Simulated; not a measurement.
# Os: energies, forces and stress near the listed structure

A set of self-consistent runs on Os under moves of single atoms, further strains and shifts, swapped elements, distortions that keep the symmetry, other functionals, to map its energy surface near the listed cell.

Program: an electronic-structure code. Level of theory: DFT PBEsol, scalar-relativistic, plane waves, PAW. These are calculated values, not measurements.

1 further run of the same task is left out (set aside as unsound or not needed).

### 1 The starting structure

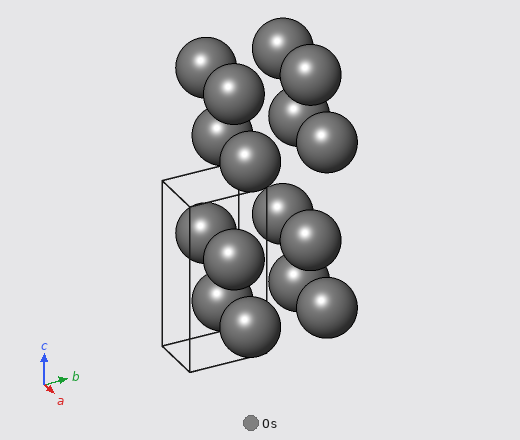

Start, viewed slightly off an axis; osmium grey. 2×2×2 cells are drawn.

As a file:

```
Os
1.0
     2.73410    0.00000    0.00000
    -1.36705    2.36780    0.00000
     0.00000    0.00000    4.31970
Os
2
Direct
  0.33333 0.66667 0.25000
  0.66667 0.33333 0.75000
```

The structure comes from the Crystallography Open Database.

### 2 A single atom displaced

What differs from the listed cell: atom 1 (Os) moved by 0.23 Å.

Contents of input.yaml:

```yaml
crystal:
  lattice:
    - [2.7340999755, 0.0, 0.0]
    - [-1.3670499878, 2.3678000353, 0.0]
    - [0.0, 0.0, 4.3197]
  atoms:
    - { symbol: Os, position: [0.3333333333, 0.6666666667, 0.3020869505] }
    - { symbol: Os, position: [0.6666666667, 0.3333333333, 0.75] }
basis:
  ecutwfc: 420
kpoints:
  mp_grid: { grid: [15, 15, 8] }
hamiltonian:
  xc: pbesol
scf:
  occupations: { method: gaussian, width: 0.1 }
output:
  forces: true
  stress: true
  eigenvalues: true
  populations: true
```

The run is started by

```
$ dft run input.yaml --threads 1 --pin off --max-ram 1331MiB --backend cpu --events-out ev --progress --plain --runs-dir out
```

Standard output, shortened:

```text
Warning: RAYON_NUM_THREADS=1 ignored (pool sized by the plan → 1); use --threads N
[...]
Pseudopotentials: kind: paw
Pseudopotential: Os, paw, valence charge 16, recommended cutoff 420 eV (normal), Os.paw
Functional definition: PBEsol
[...]
Crystal: 2 atoms, lattice volume = 27.965 Å³
Basis set: ecut = 420 eV, 537 PW (Γ), exchange–correlation on 40×40×60 points (8 copies of the dense FFT grid, shifted against one another)
Bands: 20, of which v1, the nominal top of the filled ones, is band 16 counted from 1 (15 counted from 0)
Symmetry: 12 space group operations
Space group: P-3m1 (ITA 164), of the structure as read, at distance tolerance 3.0e-5 Å
k-points: 192 of 1800
[...]
SCF iter   1: F=—  HF=-22501.667804 eV  |F-HF|=—  |Δ(HF+E_count)|=         —  Δρ=1.08e-2  dr2=1.71e-2  ethr=1.77e-3  ⟨swp⟩=4.5  Hψ=15027  notcnv=0
[...]
SCF iter   6: F=-22501.666424 eV  HF=-22501.666424 eV  |F-HF|=6.83e-8  |Δ(HF+E_count)|=   6.00e-7  Δρ=1.28e-5  dr2=8.54e-8  ethr=3.13e-10  ⟨swp⟩=3.8  Hψ=15508  notcnv=0
[...]
SCF converged after 6 iterations
Free energy (F): -22501.666424 eV
[...]
E sigma→0 (E₀):  -22501.662767 eV
Entropy (-TS):   -0.007313 eV (-3.657 meV/atom)
Fermi energy:    25.931403 eV
[...]
--- Forces (eV/Å), atoms counted from 1 ---
  atom   1  Os    -0.00000000    -0.00000000    -4.29914709
  atom   2  Os     0.00000000     0.00000000     4.29914709
[...]
--- Stress (GPa, compression-positive) ---
        4.127921       0.000000      -0.000000
        0.000000       4.127921       0.000000
       -0.000000       0.000000      20.570904
  P = ⅓ Tr σ = 9.6089 GPa (96.089 kbar)
--- Band table (eV; the first three rows and the last of 192) ---
  k-point 0: bands = ["-60.7659", "-60.6001", "-20.8603", "-19.8525", "-19.8525", "-19.6017", "-19.6017", "-19.5162", "14.8797", "17.8503", "22.5200", "22.5200", "22.9602", "22.9602", "23.0450", "24.7849", "24.7849", "26.2947", "27.7930", "27.7930"]
[...]
--- Löwdin populations: 2 sites ---
  site symbol       q [e]
     0     Os     15.8127
     1     Os     15.8127
  spilling = 0.011706 (of n_electrons = 32.000000)
```

Wall time 12 s (1 thread of an x86-64 CPU, shared host); peak memory 0.37 GiB.

Per atom:

```
atom  Löwdin electrons
 Os1             15.81
 Os2             15.81
```

The Löwdin counts miss 0.37 of the 32 electrons, which the atomic orbitals do not span, so they are no charges.

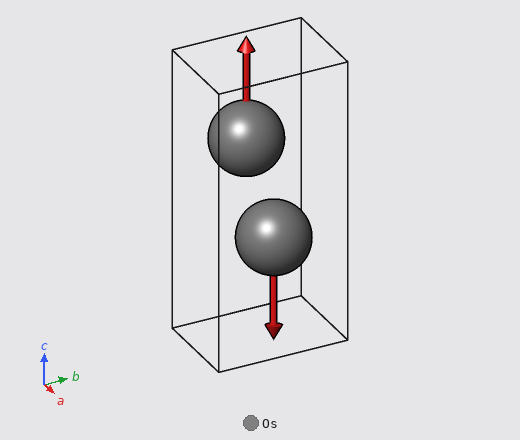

The distorted cell with the forces as red arrows; the longest stands for 4.30 eV/Å.

### 3 One atom moved

The change: atom 1 (Os) moved by 0.15 Å.

Changes to input.yaml since step 2:

```diff
@@ -6,3 +6,3 @@
   atoms:
-    - { symbol: Os, position: [0.3333333333, 0.6666666667, 0.3020869505] }
+    - { symbol: Os, position: [0.3422645137, 0.7216966515, 0.2374458874] }
     - { symbol: Os, position: [0.6666666667, 0.3333333333, 0.75] }
@@ -20,2 +20 @@
   eigenvalues: true
-  populations: true
```

The run is started by

```
$ dft run input.yaml --threads 1 --pin off --max-ram 1331MiB --backend cpu --events-out ev --progress --plain --runs-dir out
```

Standard output, shortened:

```text
Warning: RAYON_NUM_THREADS=1 ignored (pool sized by the plan → 1); use --threads N
[...]
[... 3 set-up lines as earlier in the session ...]
[...]
Crystal: 2 atoms, lattice volume = 27.965 Å³
Basis set: ecut = 420 eV, 537 PW (Γ), exchange–correlation on 40×40×60 points (8 copies of the dense FFT grid, shifted against one another)
Bands: 20, of which v1, the nominal top of the filled ones, is band 16 counted from 1 (15 counted from 0)
Symmetry: 2 space group operations
Space group: P-1 (ITA 2), of the structure as read, at distance tolerance 3.0e-5 Å
k-points: 901 of 1800
[...]
SCF iter   1: F=—  HF=-22502.007404 eV  |F-HF|=—  |Δ(HF+E_count)|=         —  Δρ=1.04e-2  dr2=1.39e-2  ethr=1.77e-3  ⟨swp⟩=4.6  Hψ=69888  notcnv=0
[...]
SCF iter   6: F=-22502.006903 eV  HF=-22502.006903 eV  |F-HF|=2.97e-8  |Δ(HF+E_count)|=   3.90e-7  Δρ=1.12e-5  dr2=4.31e-8  ethr=3.13e-10  ⟨swp⟩=3.7  Hψ=69036  notcnv=0
[...]
SCF converged after 6 iterations
Free energy (F): -22502.006903 eV
[...]
E sigma→0 (E₀):  -22502.003906 eV
Entropy (-TS):   -0.005995 eV (-2.997 meV/atom)
Fermi energy:    25.877204 eV
[...]
--- Forces (eV/Å), atoms counted from 1 ---
  atom   1  Os     0.54816233    -1.20811476     0.94743387
  atom   2  Os    -0.54816233     1.20811476    -0.94743387
[...]
--- Stress (GPa, compression-positive) ---
       -4.036780       1.091331       0.515697
        1.091331      -0.136439      -1.676549
        0.515697      -1.676549       1.808617
  P = ⅓ Tr σ = -0.7882 GPa (-7.882 kbar)
--- Band table (eV; the first three rows and the last of 901) ---
  k-point 0: bands = ["-60.7401", "-60.6171", "-20.7604", "-19.8421", "-19.7544", "-19.6400", "-19.6006", "-19.5459", "14.8671", "18.0237", "22.6863", "22.7826", "22.9001", "23.4760", "23.7483", "24.0585", "24.8703", "25.8839", "26.9358", "28.1418"]
[...]
```

It took 43 s on 1 thread of an x86-64 CPU, shared host; peak memory 0.66 GiB.

### 4 A change within a subgroup

Against the listed cell: strain xx, yy, zz, yz, xz, xy = +2.8, -2.1, -4.3, +0.0, +0.0, +0.0 %; atoms moved by 0.10 Å root mean square, at most 0.10 Å.

Contents of input.yaml:

```yaml
crystal:
  lattice:
    - [2.8109281848, 0.0, 0.0]
    - [-1.4054640925, 2.3179815226, 0.0]
    - [0.0, 0.0, 4.134946431]
  atoms:
    - { symbol: Os, position: [0.3544499814, 0.7088999628, 0.25] }
    - { symbol: Os, position: [0.6455500186, 0.2911000372, 0.75] }
basis:
  ecutwfc: 420
kpoints:
  mp_grid: { grid: [16, 16, 10] }
hamiltonian:
  xc: pbesol
scf:
  occupations: { method: gaussian, width: 0.1 }
output:
  forces: true
  stress: true
  eigenvalues: true
  populations: true
```

The run is started by

```
$ dft run input.yaml --threads 1 --pin off --max-ram 1331MiB --backend cpu --events-out ev --progress --plain --runs-dir out
```

Standard output, shortened:

```text
Warning: RAYON_NUM_THREADS=1 ignored (pool sized by the plan → 1); use --threads N
[...]
[... 3 set-up lines as earlier in the session ...]
[...]
Crystal: 2 atoms, lattice volume = 26.942 Å³
Basis set: ecut = 420 eV, 535 PW (Γ), exchange–correlation on 40×40×60 points (8 copies of the dense FFT grid, shifted against one another)
Bands: 20, of which v1, the nominal top of the filled ones, is band 16 counted from 1 (15 counted from 0)
Symmetry: 8 space group operations
Space group: Cmcm (ITA 63), of the structure as read, at distance tolerance 3.0e-5 Å
k-points: 438 of 2560
[...]
SCF iter   1: F=—  HF=-22501.669582 eV  |F-HF|=—  |Δ(HF+E_count)|=         —  Δρ=1.15e-2  dr2=1.55e-2  ethr=1.77e-3  ⟨swp⟩=4.7  Hψ=34206  notcnv=0
[...]
SCF converged after 6 iterations
Free energy (F): -22501.668212 eV
[...]
E sigma→0 (E₀):  -22501.664919 eV
Entropy (-TS):   -0.006585 eV (-3.292 meV/atom)
Fermi energy:    27.108339 eV
[...]
--- Forces (eV/Å), atoms counted from 1 ---
  atom   1  Os     0.00000000    -2.55908647     0.00000000
  atom   2  Os    -0.00000000     2.55908647     0.00000000
[...]
--- Stress (GPa, compression-positive) ---
       -8.642030      -0.000000       0.000000
       -0.000000      26.818789       0.000000
        0.000000       0.000000      48.611711
  P = ⅓ Tr σ = 22.2628 GPa (222.628 kbar)
--- Band table (eV; the first three rows and the last of 438) ---
  k-point 0: bands = ["-59.6118", "-59.4272", "-19.8576", "-18.7554", "-18.6403", "-18.5259", "-18.3962", "-18.2614", "15.7340", "18.9079", "23.3920", "23.9590", "24.1357", "24.1722", "24.4578", "25.7308", "25.8014", "27.5365", "27.6633", "29.6934"]
[...]
--- Löwdin populations: 2 sites ---
  site symbol       q [e]
     0     Os     15.8210
     1     Os     15.8210
  spilling = 0.011187 (of n_electrons = 32.000000)
```

Wall time 25 s (1 thread of an x86-64 CPU, shared host); peak memory 0.46 GiB.

By site:

```
atom  Löwdin electrons
 Os1             15.82
 Os2             15.82
```

The Löwdin counts miss 0.36 of the 32 electrons, which the atomic orbitals do not span, so they are no charges.

### 5 One atom moved

The change: atom 1 (Os) moved by 0.15 Å.

Contents of input.yaml:

```yaml
crystal:
  lattice:
    - [2.7340999755, 0.0, 0.0]
    - [-1.3670499878, 2.3678000353, 0.0]
    - [0.0, 0.0, 4.3197]
  atoms:
    - { symbol: Os, position: [0.3650083054, 0.7300166109, 0.25] }
    - { symbol: Os, position: [0.6666666667, 0.3333333333, 0.75] }
basis:
  ecutwfc: 420
kpoints:
  mp_grid: { grid: [15, 15, 8] }
hamiltonian:
  xc: pbesol
scf:
  occupations: { method: gaussian, width: 0.1 }
output:
  forces: true
  stress: true
  eigenvalues: true
```

The run is started by

```
$ dft run input.yaml --threads 1 --pin off --max-ram 1331MiB --backend cpu --events-out ev --progress --plain --runs-dir out
```

Standard output, shortened:

```text
Warning: RAYON_NUM_THREADS=1 ignored (pool sized by the plan → 1); use --threads N
[...]
[... 3 set-up lines as earlier in the session ...]
[...]
Crystal: 2 atoms, lattice volume = 27.965 Å³
Basis set: ecut = 420 eV, 537 PW (Γ), exchange–correlation on 40×40×60 points (8 copies of the dense FFT grid, shifted against one another)
Bands: 20, of which v1, the nominal top of the filled ones, is band 16 counted from 1 (15 counted from 0)
[... 2 set-up lines as earlier in the session ...]
k-points: 320 of 1800
[...]
SCF iter   1: F=—  HF=-22502.021737 eV  |F-HF|=—  |Δ(HF+E_count)|=         —  Δρ=1.03e-2  dr2=1.33e-2  ethr=1.77e-3  ⟨swp⟩=4.6  Hψ=24886  notcnv=0
[...]
SCF iter   6: F=-22502.021469 eV  HF=-22502.021469 eV  |F-HF|=3.75e-10  |Δ(HF+E_count)|=   4.04e-9  Δρ=1.96e-6  dr2=6.90e-10  ethr=4.43e-11  ⟨swp⟩=2.5  Hψ=20912  notcnv=0
[...]
SCF converged after 6 iterations
Free energy (F): -22502.021469 eV
[...]
E sigma→0 (E₀):  -22502.018744 eV
Entropy (-TS):   -0.005450 eV (-2.725 meV/atom)
Fermi energy:    25.878621 eV
[...]
--- Forces (eV/Å), atoms counted from 1 ---
  atom   1  Os     0.00000000    -1.36111731     0.00000000
  atom   2  Os    -0.00000000     1.36111731    -0.00000000
[...]
--- Stress (GPa, compression-positive) ---
       -4.403051      -0.000000       0.000000
       -0.000000      -0.316873      -0.000000
        0.000000      -0.000000       0.830993
  P = ⅓ Tr σ = -1.2963 GPa (-12.963 kbar)
--- Band table (eV; the first three rows and the last of 320) ---
  k-point 0: bands = ["-60.7369", "-60.6159", "-20.7553", "-19.8399", "-19.7458", "-19.6375", "-19.6011", "-19.5459", "14.8668", "18.0381", "22.7104", "22.7976", "22.9167", "23.4493", "23.8416", "24.0015", "24.8757", "25.8589", "26.8857", "28.1414"]
[...]
```

Wall time 15 s (1 thread of an x86-64 CPU, shared host); peak memory 0.44 GiB.

[end of part 1 of 2]
